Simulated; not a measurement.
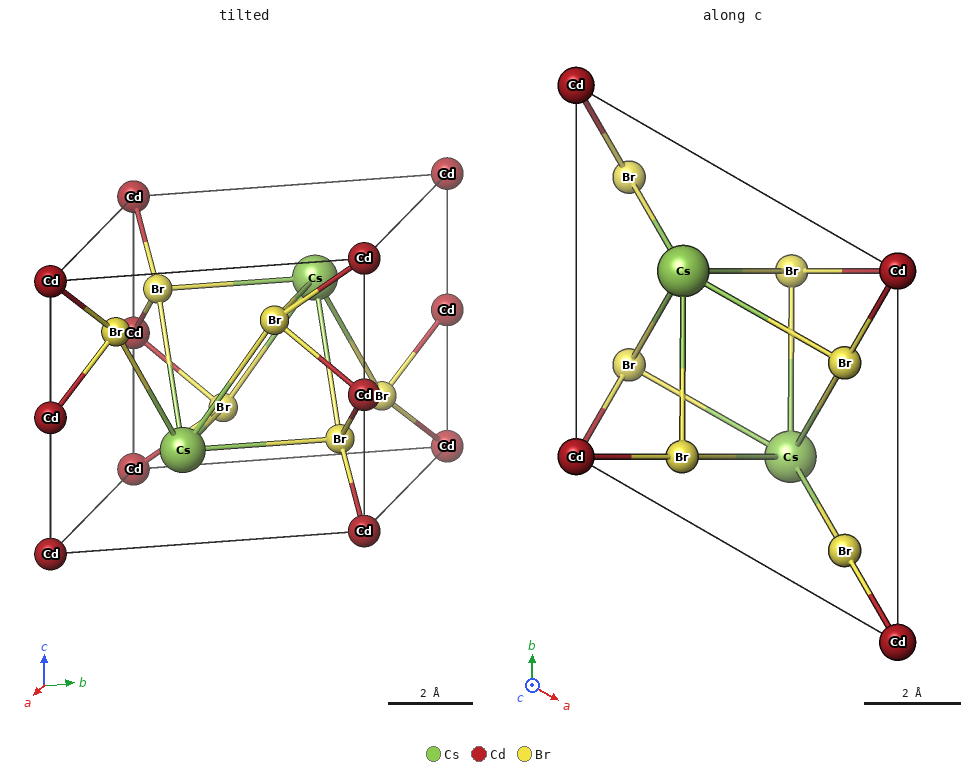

Ball-and-stick representation of a periodic structure, projected slightly off an axis and along the c axis. The wireframe shows the conventional unit cell.

CsCdBr3, space group P6_3/mmc (No. 194), a = 7.766 Å, b = 7.766 Å, c = 6.764 Å, α = 90.00°, β = 90.00°, γ = 120.00°. The initial geometry was a structure as deposited in the Crystallography Open Database. Earlier steps of the study may have refined or changed the cell and positions. An electronic-structure calculation with the program was run on it.

This one geometry was computed with an electronic-structure code (DFT, plane waves, PAW) at six levels of theory: PBE, PBE with spin-orbit coupling, dielectric-dependent PBE0 (fraction 1/eps_inf of PBE), LDA, Hartree-Fock and HSE06. It was relaxed beforehand with r2SCAN.

### Which level gives the highest pressure at this volume, and what does that say about its equilibrium volume?

Highest: Hartree-Fock (3.0 GPa), which points to the largest equilibrium volume. Lowest, with the smallest volume: LDA (-2.3 GPa). Levels within 0.5 GPa of each other can't be told apart.

### How does the band gap change with the level of theory?

LDA: a gap of 2.66 eV, direct; PBE with spin-orbit coupling: a gap of 2.84 eV, direct; PBE: a gap of 2.97 eV, direct; HSE06: a gap of 4.14 eV, direct; dielectric-dependent PBE0 (fraction 1/eps_inf of PBE): a gap of 5.18 eV, direct; Hartree-Fock: a gap of 10.95 eV, direct.

### Collect the results in a table.

| level | cutoff (eV) | k-mesh of the run's cell | gap (eV) | pressure (GPa) |
| --- | --- | --- | --- | --- |
| PBE | 420 | 6×6×6 | 2.97 | 1.0 |
| PBE with spin-orbit coupling | 420 | 6×6×6 | 2.84 | 1.0 |
| dielectric-dependent PBE0 (fraction 1/eps_inf of PBE) | 420 | 3×3×3 | 5.18 | 0.1 |
| LDA | 420 | 6×6×6 | 2.66 | -2.3 |
| Hartree-Fock | 420 | 3×3×3 | 10.95 | 3.0 |
| HSE06 | 420 | 3×3×3 | 4.14 | 0.3 |

Gaps are taken on the k-mesh or band path of each run.

Run times: 6 timed runs behind this (inputs of 10 atoms) took 6.9 s to 3.6 min of wall time each (median 85 s), on 4 threads of Intel Xeon 6975P-C (Granite Rapids). Among them: LDA single point, 6.9 s; PBE band structure, 12 s; HSE06 single point, 1.8 min. Launch command: `dft run input.yaml --threads 4 --pin off --max-ram 7372MiB --backend cpu --events-out ev --progress --plain --runs-dir out`. The times give a sense of scale, and aren't a controlled comparison. The hosts were shared, so the times are rough. The program was a development build.
